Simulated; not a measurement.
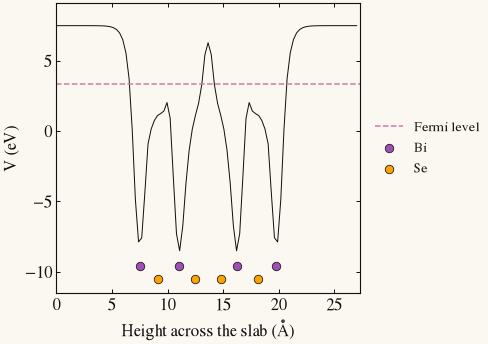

What does the plot show?

Plane-averaged electrostatic potential energy of an electron across the slab; circles at the bottom mark the heights of the atoms. System: a (001) slab cut from Bi3Se4 (R-3m), unrelaxed, of composition BiSe (not the bulk's), ended by Bi planes, 8 atoms in the cell. Level of theory: DFT PBEsol, scalar-relativistic, plane waves, PAW, no spin polarisation, 9×9×1 k mesh, Gaussian smearing of 0.1 eV.

The work function is 4.13 eV, the same on both faces. The two vacuum levels agree, so the slab has no net dipole along its normal. The outermost atoms are 12.3 Å apart, which leaves 15.0 Å of vacuum in a cell 27.3 Å high.

Spin-orbit coupling is left out, which matters for Bi.

Timing: the PBEsol single point behind this (8 atoms in its input) took 54 s (wall time) on one thread of Arm Neoverse V2, with a peak memory of 0.7 GiB. The host was shared, so the time is rough. The program was a development build.
